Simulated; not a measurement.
## Run report: MoTe$_{2}$, geometry relaxation (part 2 of 2)

The same run, continued: MoTe$_{2}$ (P2₁/m, 12 atoms in the cell); DFT, r2SCAN+rVV10, plane waves, PAW; cutoff 500 eV, 4×6×2 k-mesh, Fermi–Dirac smearing of 0.02 eV. The structure derives from a Materials Project entry. The run did not end well. The geometry comes from this level: pbe-d3bj.

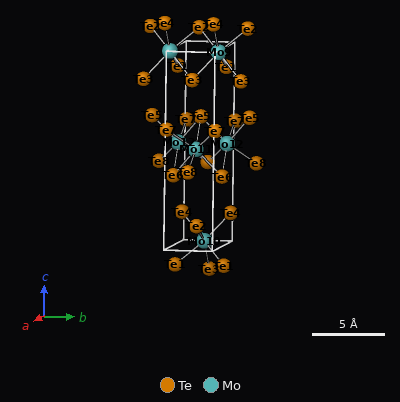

*The geometry at step 6 of the log (ball-and-stick view of the cell of the calculation, seen slightly off an axis; bonded neighbours outside the cell are drawn too; atoms are numbered from 1 in the order of the input).*

Output, continued
```
--- Forces (eV/Å), atoms counted from 1 ---
  atom   1  Te     0.00356944     0.00000000    -0.00165198
  atom   2  Te    -0.00349260     0.00000000     0.00167662
  atom   3  Te    -0.00325698     0.00000000     0.00137261
  atom   4  Te     0.00319095     0.00000000    -0.00137181
  atom   5  Te    -0.00299963     0.00000000    -0.00116490
  atom   6  Te     0.00297563     0.00000000     0.00113667
  atom   7  Te     0.00257132     0.00000000     0.00251305
  atom   8  Te    -0.00253994     0.00000000    -0.00255174
  atom   9  Mo    -0.00179689     0.00000000     0.00072777
  atom  10  Mo     0.00177420     0.00000000    -0.00074181
  atom  11  Mo     0.00166652     0.00000000    -0.00203820
  atom  12  Mo    -0.00167099     0.00000000     0.00209315
  max |Σ_I F_I| component: 8.96e-6 eV/Å
--- Stress (GPa, compression-positive) ---
       -0.043334       0.000000      -0.001573
        0.000000      -0.012285      -0.000000
       -0.001573      -0.000000      -0.030617
  P = ⅓ Tr σ = -0.0287 GPa (-0.287 kbar)
--- Band table (eV; the first three rows and the last of 24) ---
  k-point 0: bands = ["-51.1935", "-51.1784", "-51.1243", "-51.1097", "-26.0160", "-26.0035", "-25.9998", "-25.9990", "-25.9973", "-25.9862", "-25.9809", "-25.9790", "-25.9676", "-25.9597", "-25.9538", "-25.9504", "-25.9419", "-25.9362", "-25.9353", "-25.9273", "-25.9234", "-25.9177", "-25.9088", "-25.9049", "-25.8556", "-25.8507", "-25.8479", "-25.8430", "-25.8420", "-25.8392", "-25.8347", "-25.8320", "-25.7991", "-25.7930", "-25.7851", "-25.7790", "-25.7612", "-25.7551", "-25.7509", "-25.7448", "-25.7377", "-25.7341", "-25.7319", "-25.7282", "-24.7148", "-24.6992", "-24.6164", "-24.6028", "-24.5900", "-24.5763", "-24.4326", "-24.4206", "-24.4095", "-24.3936", "-24.2528", "-24.2366", "-1.7274", "-1.4708", "-0.7348", "-0.3124", "0.2293", "0.3963", "0.4615", "0.6630", "5.7936", "5.9977", "6.0532", "6.6932", "7.0777", "7.1599", "7.5256", "7.6489", "8.3455", "9.0724", "9.1429", "9.1524", "9.1735", "9.3369", "9.4553", "9.9127", "10.0495", "10.0736", "10.4185", "10.5881", "10.8719", "11.0313", "11.1274", "11.3221", "11.4641", "11.7117", "11.8787", "11.8859", "12.5069", "12.7394", "12.7769", "12.8429", "13.1381", "13.7897", "13.9869", "14.0073", "14.1820", "14.6690", "15.0289", "15.1097", "15.1663", "15.3786"]
  k-point 1: bands = ["-51.1935", "-51.1784", "-51.1243", "-51.1097", "-26.0160", "-26.0035", "-25.9998", "-25.9989", "-25.9973", "-25.9862", "-25.9809", "-25.9790", "-25.9676", "-25.9597", "-25.9538", "-25.9504", "-25.9419", "-25.9365", "-25.9350", "-25.9273", "-25.9234", "-25.9177", "-25.9088", "-25.9049", "-25.8556", "-25.8507", "-25.8479", "-25.8430", "-25.8420", "-25.8392", "-25.8347", "-25.8319", "-25.7991", "-25.7930", "-25.7851", "-25.7790", "-25.7612", "-25.7551", "-25.7509", "-25.7448", "-25.7377", "-25.7341", "-25.7319", "-25.7282", "-24.7148", "-24.6992", "-24.6164", "-24.6028", "-24.5900", "-24.5763", "-24.4326", "-24.4206", "-24.4095", "-24.3936", "-24.2528", "-24.2366", "-1.6266", "-1.6162", "-0.5100", "-0.4914", "0.2636", "0.2669", "0.6075", "0.6084", "5.8916", "5.9171", "6.4021", "6.4177", "6.8453", "6.9230", "7.6668", "7.8023", "8.8144", "8.8970", "9.1021", "9.1107", "9.1596", "9.1665", "9.6815", "9.7084", "10.0555", "10.1517", "10.3998", "10.4655", "11.0459", "11.0589", "11.0642", "11.1052", "11.7693", "11.7745", "11.7782", "11.7997", "12.5489", "12.6070", "12.8052", "12.8165", "13.5128", "13.6545", "14.0559", "14.0815", "14.0878", "14.1135", "15.2422", "15.2479", "15.3275", "15.3370"]
  k-point 2: bands = ["-51.1875", "-51.1724", "-51.1275", "-51.1129", "-26.0133", "-26.0044", "-25.9968", "-25.9961", "-25.9958", "-25.9854", "-25.9795", "-25.9781", "-25.9695", "-25.9625", "-25.9523", "-25.9518", "-25.9448", "-25.9358", "-25.9341", "-25.9284", "-25.9247", "-25.9182", "-25.9101", "-25.9062", "-25.8502", "-25.8470", "-25.8438", "-25.8427", "-25.8419", "-25.8395", "-25.8361", "-25.8346", "-25.8001", "-25.7940", "-25.7884", "-25.7823", "-25.7611", "-25.7550", "-25.7515", "-25.7454", "-25.7369", "-25.7333", "-25.7311", "-25.7275", "-24.7089", "-24.6931", "-24.6513", "-24.6376", "-24.5715", "-24.5576", "-24.4631", "-24.4510", "-24.3910", "-24.3753", "-24.2551", "-24.2392", "-1.4062", "-1.1517", "-0.5245", "-0.1282", "0.3770", "0.5218", "0.6604", "0.8438", "6.1087", "6.3196", "6.3427", "6.8463", "7.1432", "7.4901", "7.6005", "7.7006", "8.1934", "8.5328", "8.5690", "8.8024", "9.0330", "9.1135", "9.2259", "9.3671", "9.9238", "9.9309", "10.0569", "10.3765", "10.4035", "10.5498", "10.7157", "10.7273", "11.1944", "11.2083", "11.5048", "11.6017", "11.9519", "12.0370", "13.1558", "13.1776", "13.4214", "13.7570", "13.8188", "13.8757", "13.9735", "14.0201", "14.1347", "14.3097", "14.8001", "15.0923"]
  k-point 23: bands = ["-51.1533", "-51.1533", "-51.1384", "-51.1384", "-26.0166", "-26.0166", "-25.9981", "-25.9981", "-25.9808", "-25.9808", "-25.9736", "-25.9736", "-25.9639", "-25.9639", "-25.9562", "-25.9562", "-25.9425", "-25.9425", "-25.9287", "-25.9287", "-25.9247", "-25.9247", "-25.9102", "-25.9102", "-25.8523", "-25.8523", "-25.8450", "-25.8449", "-25.8289", "-25.8289", "-25.8210", "-25.8210", "-25.8003", "-25.8003", "-25.7941", "-25.7941", "-25.7558", "-25.7558", "-25.7497", "-25.7497", "-25.7329", "-25.7329", "-25.7271", "-25.7271", "-24.7489", "-24.7489", "-24.7343", "-24.7343", "-24.4992", "-24.4992", "-24.4857", "-24.4857", "-24.3119", "-24.3119", "-24.2964", "-24.2963", "0.4560", "0.4560", "0.5238", "0.5238", "0.8702", "0.8702", "0.9002", "0.9002", "5.7503", "5.7503", "5.7964", "5.7964", "6.8118", "6.8118", "6.8901", "6.8901", "8.1125", "8.1125", "8.2910", "8.2911", "9.1359", "9.1359", "9.1927", "9.1927", "9.4115", "9.4115", "9.4555", "9.4555", "9.9038", "9.9038", "9.9594", "9.9594", "10.7742", "10.7742", "10.8380", "10.8380", "13.0112", "13.0112", "13.0245", "13.0246", "13.7188", "13.7188", "13.7719", "13.7719", "14.2507", "14.2507", "14.3539", "14.3539", "15.3507", "15.3507"]
End of that report.
Error: SIGTERM received: cancelled by the caller after 1 completed SCF iterations
```

Trajectory as extended XYZ (Å, eV, eV/Å), 10 frames, from step=1 to step=10
```
12
Lattice="6.3397 0.0000 -0.0735 0.0000 3.4671 0.0000 -0.7205 0.0000 13.2676" Properties=species:S:1:pos:R:3:forces:R:3 step=1 energy=-75810.42788 pressure_GPa=1.93
Te    1.9750    0.0000   11.8204   -0.0625   0.0000   0.1134
Te    3.6445    1.7335    1.3736    0.0625   0.0000  -0.1133
Te    5.1288    1.7335   11.1406   -0.0027   0.0000   0.2651
Te    0.4907    0.0000    2.0535    0.0029   0.0000  -0.2668
Te    2.3256    1.7335    8.6552   -0.0133   0.0000  -0.2641
Te    3.2934    0.0000    4.5389    0.0132   0.0000   0.2633
Te    5.5524    0.0000    7.9855   -0.0339   0.0000  -0.0962
Te    0.0666    1.7335    5.2085    0.0339   0.0000   0.0963
Mo    4.4659    0.0000   13.1063    0.1379   0.0000   0.0046
Mo    1.1536    1.7335    0.0877   -0.1381   0.0000  -0.0030
Mo    3.9600    1.7335    6.5002   -0.1372   0.0000  -0.0343
Mo    1.6589    0.0000    6.6938    0.1374   0.0000   0.0350
12
Lattice="6.4664 0.0000 -0.0804 0.0000 3.6113 0.0000 -0.7419 0.0000 13.9100" Properties=species:S:1:pos:R:3:forces:R:3 step=2 energy=-75810.29693 pressure_GPa=-0.99 accepted=F
Te    1.9798    0.0000   12.5385    0.1174   0.0000  -0.4620
Te    3.7449    1.8056    1.2912   -0.1170   0.0000   0.4619
Te    5.2088    1.8056   11.8477   -0.0597   0.0000  -0.5743
Te    0.5160    0.0000    1.9817    0.0594   0.0000   0.5775
Te    2.3515    1.8056    8.9025    0.0250   0.0000   0.5583
Te    3.3728    0.0000    4.9270   -0.0249   0.0000  -0.5568
Te    5.6364    0.0000    8.2265    0.0342   0.0000   0.4710
Te    0.0879    1.8056    5.6031   -0.0343   0.0000  -0.4711
Mo    4.5630    0.0000   13.7372   -0.0660   0.0000  -0.0300
Mo    1.1618    1.8056    0.0924    0.0658   0.0000   0.0269
Mo    4.0213    1.8056    6.8088    0.0371   0.0000   0.0124
Mo    1.7030    0.0000    7.0209   -0.0370   0.0000  -0.0139
12
Lattice="6.3755 0.0000 -0.0754 0.0000 3.5149 0.0000 -0.7249 0.0000 13.5818" Properties=species:S:1:pos:R:3:forces:R:3 step=3 energy=-75810.56402 pressure_GPa=0.36
Te    1.9769    0.0000   12.1513   -0.0014   0.0000  -0.0998
Te    3.6739    1.7575    1.3550    0.0015   0.0000   0.0998
Te    5.1511    1.7575   11.4711   -0.0344   0.0000   0.0102
Te    0.4997    0.0000    2.0353    0.0344   0.0000  -0.0105
Te    2.3334    1.7575    8.7936   -0.0129   0.0000  -0.0118
Te    3.3170    0.0000    4.7128    0.0129   0.0000   0.0117
Te    5.5751    0.0000    8.1252   -0.0092   0.0000   0.1064
Te    0.0752    1.7575    5.3812    0.0092   0.0000  -0.1064
Mo    4.4965    0.0000   13.4174    0.1190   0.0000  -0.0391
Mo    1.1544    1.7575    0.0890   -0.1192   0.0000   0.0393
Mo    3.9763    1.7575    6.6530   -0.0967   0.0000  -0.0797
Mo    1.6740    0.0000    6.8533    0.0968   0.0000   0.0798
12
Lattice="6.3634 0.0000 -0.0737 0.0000 3.5144 0.0000 -0.7179 0.0000 13.7511" Properties=species:S:1:pos:R:3:forces:R:3 step=4 energy=-75810.58404 pressure_GPa=0.25
Te    1.9784    0.0000   12.3148    0.0054   0.0000  -0.1343
Te    3.6673    1.7572    1.3627   -0.0054   0.0000   0.1343
Te    5.1446    1.7572   11.6405   -0.0431   0.0000  -0.0213
Te    0.5011    0.0000    2.0370    0.0432   0.0000   0.0211
Te    2.3314    1.7572    8.8811   -0.0173   0.0000   0.0247
Te    3.3140    0.0000    4.7964    0.0172   0.0000  -0.0247
Te    5.5659    0.0000    8.2180   -0.0102   0.0000   0.1340
Te    0.0794    1.7572    5.4595    0.0102   0.0000  -0.1340
Mo    4.4955    0.0000   13.5880    0.1206   0.0000  -0.0680
Mo    1.1501    1.7572    0.0895   -0.1207   0.0000   0.0681
Mo    3.9699    1.7572    6.7372   -0.1064   0.0000  -0.0885
Mo    1.6754    0.0000    6.9403    0.1064   0.0000   0.0886
12
Lattice="6.2752 0.0000 -0.0681 0.0000 3.5202 0.0000 -0.6905 0.0000 14.2473" Properties=species:S:1:pos:R:3:forces:R:3 step=5 energy=-75810.54946 pressure_GPa=-0.18 accepted=F
Te    1.9648    0.0000   12.7505   -0.0480   0.0000   0.2521
Te    3.6199    1.7601    1.4293    0.0482   0.0000  -0.2528
Te    5.0712    1.7601   12.1313    0.0339   0.0000  -0.1412
Te    0.5134    0.0000    2.0484   -0.0341   0.0000   0.1411
Te    2.3057    1.7601    9.1470    0.0354   0.0000   0.1228
Te    3.2789    0.0000    5.0317   -0.0353   0.0000  -0.1221
Te    5.4864    0.0000    8.5310   -0.0259   0.0000  -0.2423
Te    0.0982    1.7601    5.6477    0.0259   0.0000   0.2428
Mo    4.4756    0.0000   14.0733   -0.5314   0.0000   0.3512
Mo    1.1091    1.7601    0.1065    0.5313   0.0000  -0.3510
Mo    3.8992    1.7601    6.9628    0.5083   0.0000   0.3781
Mo    1.6854    0.0000    7.2158   -0.5084   0.0000  -0.3788
12
Lattice="6.3300 0.0000 -0.0691 0.0000 3.5075 0.0000 -0.7018 0.0000 13.9911" Properties=species:S:1:pos:R:3:forces:R:3 step=6 energy=-75810.60644 pressure_GPa=-0.00
Te    1.9809    0.0000   12.5292   -0.0258   0.0000   0.0064
Te    3.6474    1.7537    1.3926    0.0257   0.0000  -0.0062
Te    5.1213    1.7537   11.8755   -0.0103   0.0000   0.0088
Te    0.5070    0.0000    2.0464    0.0104   0.0000  -0.0088
Te    2.3241    1.7537    9.0139   -0.0064   0.0000  -0.0113
Te    3.3039    0.0000    4.9082    0.0064   0.0000   0.0111
Te    5.5400    0.0000    8.3683   -0.0263   0.0000   0.0100
Te    0.0880    1.7537    5.5538    0.0263   0.0000  -0.0103
Mo    4.4896    0.0000   13.8296   -0.0105   0.0000   0.0373
Mo    1.1387    1.7537    0.0923    0.0105   0.0000  -0.0374
Mo    3.9500    1.7537    6.8545   -0.0008   0.0000   0.0002
Mo    1.6780    0.0000    7.0677    0.0009   0.0000   0.0001
12
Lattice="6.3221 0.0000 -0.0658 0.0000 3.5046 0.0000 -0.6932 0.0000 14.0617" Properties=species:S:1:pos:R:3:forces:R:3 step=7 energy=-75810.60762 pressure_GPa=0.03
Te    1.9848    0.0000   12.5967   -0.0055   0.0000  -0.0012
Te    3.6442    1.7523    1.3996    0.0057   0.0000   0.0006
Te    5.1195    1.7523   11.9492   -0.0103   0.0000  -0.0053
Te    0.5096    0.0000    2.0470    0.0102   0.0000   0.0049
Te    2.3239    1.7523    9.0514   -0.0082   0.0000   0.0039
Te    3.3051    0.0000    4.9440    0.0082   0.0000  -0.0035
Te    5.5340    0.0000    8.4117   -0.0070   0.0000   0.0050
Te    0.0949    1.7523    5.5838    0.0071   0.0000  -0.0045
Mo    4.4916    0.0000   13.9051   -0.0203   0.0000   0.0127
Mo    1.1375    1.7523    0.0912    0.0202   0.0000  -0.0123
Mo    3.9487    1.7523    6.8912    0.0252   0.0000   0.0040
Mo    1.6802    0.0000    7.1043   -0.0252   0.0000  -0.0044
12
Lattice="6.3332 0.0000 -0.0348 0.0000 3.4946 0.0000 -0.6291 0.0000 14.1128" Properties=species:S:1:pos:R:3:forces:R:3 step=8 energy=-75810.60522 pressure_GPa=-0.26 accepted=F
Te    2.0622    0.0000   12.6568    0.0111   0.0000  -0.0184
Te    3.6420    1.7473    1.4211   -0.0116   0.0000   0.0194
Te    5.1908    1.7473   12.0220    0.0223   0.0000   0.1178
Te    0.5134    0.0000    2.0560   -0.0221   0.0000  -0.1176
Te    2.3473    1.7473    9.0980    0.0159   0.0000  -0.1151
Te    3.3567    0.0000    4.9799   -0.0160   0.0000   0.1153
Te    5.5694    0.0000    8.4703    0.0097   0.0000   0.0089
Te    0.1346    1.7473    5.6077   -0.0098   0.0000  -0.0096
Mo    4.5615    0.0000   13.9890    0.0890   0.0000  -0.0736
Mo    1.1427    1.7473    0.0890   -0.0887   0.0000   0.0726
Mo    3.9931    1.7473    6.9408   -0.0951   0.0000  -0.0356
Mo    1.7109    0.0000    7.1372    0.0953   0.0000   0.0360
12
Lattice="6.3247 0.0000 -0.0476 0.0000 3.5003 0.0000 -0.6550 0.0000 14.0816" Properties=species:S:1:pos:R:3:forces:R:3 step=9 energy=-75810.60814 pressure_GPa=0.02
Te    2.0291    0.0000   12.6204    0.0005   0.0000  -0.0003
Te    3.6406    1.7502    1.4138   -0.0007   0.0000   0.0003
Te    5.1600    1.7502   11.9867   -0.0026   0.0000  -0.0021
Te    0.5097    0.0000    2.0474    0.0027   0.0000   0.0021
Te    2.3368    1.7502    9.0692   -0.0018   0.0000  -0.0013
Te    3.3328    0.0000    4.9649    0.0018   0.0000   0.0014
Te    5.5508    0.0000    8.4422    0.0058   0.0000   0.0032
Te    0.1189    1.7502    5.5919   -0.0059   0.0000  -0.0031
Mo    4.5304    0.0000   13.9434    0.0018   0.0000  -0.0116
Mo    1.1393    1.7502    0.0907   -0.0018   0.0000   0.0115
Mo    3.9718    1.7502    6.9153   -0.0046   0.0000  -0.0103
Mo    1.6978    0.0000    7.1187    0.0046   0.0000   0.0102
12
Lattice="6.3265 0.0000 -0.0467 0.0000 3.4973 0.0000 -0.6531 0.0000 14.1073" Properties=species:S:1:pos:R:3:forces:R:3 step=10 energy=-75810.60815 pressure_GPa=0.00
Te    2.0320    0.0000   12.6454    0.0036   0.0000  -0.0017
Te    3.6414    1.7486    1.4152   -0.0035   0.0000   0.0017
Te    5.1648    1.7486   12.0119   -0.0033   0.0000   0.0014
Te    0.5087    0.0000    2.0486    0.0032   0.0000  -0.0014
Te    2.3395    1.7486    9.0832   -0.0030   0.0000  -0.0012
Te    3.3339    0.0000    4.9773    0.0030   0.0000   0.0011
Te    5.5542    0.0000    8.4571    0.0026   0.0000   0.0025
Te    0.1191    1.7486    5.6034   -0.0025   0.0000  -0.0026
Mo    4.5340    0.0000   13.9690   -0.0018   0.0000   0.0007
Mo    1.1394    1.7486    0.0915    0.0018   0.0000  -0.0007
Mo    3.9739    1.7486    6.9283    0.0017   0.0000  -0.0020
Mo    1.6995    0.0000    7.1323   -0.0017   0.0000   0.0021
```

This output came from the following input.

The input
```yaml
crystal:
  lattice:
    - [6.3396866206, 0.0, -0.0734952248]
    - [0.0, 3.467069259, 0.0]
    - [-0.7204824857, 0.0, 13.2675505525]
  atoms:
    - { symbol: Te, position: [0.413042258, 0.0, 0.8932127465] }
    - { symbol: Te, position: [0.5869990027, 0.5, 0.1067844397] }
    - { symbol: Te, position: [0.9049895389, 0.5, 0.844700883] }
    - { symbol: Te, position: [0.0950469423, 0.0, 0.1553057421] }
    - { symbol: Te, position: [0.4412401599, 0.5, 0.6548015049] }
    - { symbol: Te, position: [0.5587231202, 0.0, 0.3452017554] }
    - { symbol: Te, position: [0.9448096748, 0.0, 0.6071135724] }
    - { symbol: Te, position: [0.0551474695, 0.5, 0.392882995] }
    - { symbol: Mo, position: [0.8172095846, 0.0, 0.9923731391] }
    - { symbol: Mo, position: [0.1828360383, 0.5, 0.0076238117] }
    - { symbol: Mo, position: [0.6807508874, 0.5, 0.4937028771] }
    - { symbol: Mo, position: [0.3192043132, 0.0, 0.5062955232] }
kpoints:
  mp_grid: { grid: [4, 6, 2] }
hamiltonian:
  xc: r2scan
  dispersion: rvv10
scf:
  occupations: { method: fermi_dirac, width: 0.02 }
relax:
  f_tol: 0.005
  cell: {}
```

Command:
```bash
dft run input.yaml --threads 8 --pin off --max-ram 20275MiB --backend cpu --events-out ev --progress --plain --runs-dir out
```

What the run reported

```json
{"quantity": "outcome", "value": "stopped at the time limit"}
{"quantity": "space group (tolerance 0.01 Å)", "value": "P2₁/m (11)"}
{"quantity": "final cell", "value": "a = 6.327 Å, b = 3.497 Å, c = 14.122 Å, α = 90.00°, β = 93.07°, γ = 90.00°"}
{"quantity": "hardware", "value": "8 threads of an Arm (aarch64) CPU, shared host"}
{"quantity": "wall time", "value": "4.7 min (CPU time 36 min)"}
{"quantity": "peak memory", "value": "2.7 GiB"}
```

The run was cut off by its time limit, so the output is incomplete.
